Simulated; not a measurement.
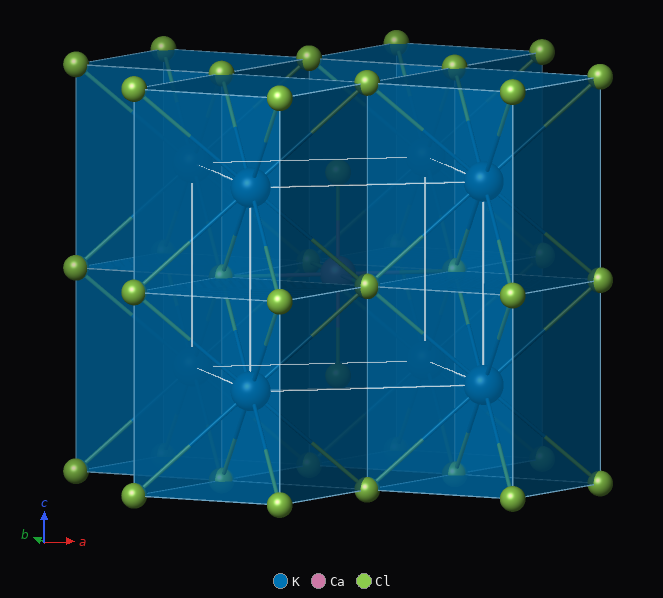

The structure above is drawn in polyhedral style and viewed slightly off an axis. Lines trace the edges of the conventional unit cell. A few atoms beyond the faces are included.

Caption:

The structure is one of KCaCl3. The symmetry is that of P4/mmm (No. 123), on a primitive tetragonal lattice. Counting shared atoms by their share gives 1 K, 1 Ca, 3 Cl, or 5 atoms. The polyhedra are KCl8 cubes; they share corners, edges and faces. Around each K lie eight Cl in a distorted cubic arrangement. Ca is linked to six Cl in a distorted octahedral arrangement. Cl takes two kinds of site: 2e with four K and two Ca in a distorted octahedral arrangement; 1c with two Ca in a linear arrangement. The bonds build a three-dimensional framework.

The initial geometry was a structure listed in the Materials Project. The cell was then strained or its atoms displaced on purpose. An electronic-structure calculation with the program was run on it.

Run time: the LDA single point behind this (5 atoms in its input) took 4.8 s on one thread (processor not recorded). The program was a development build.
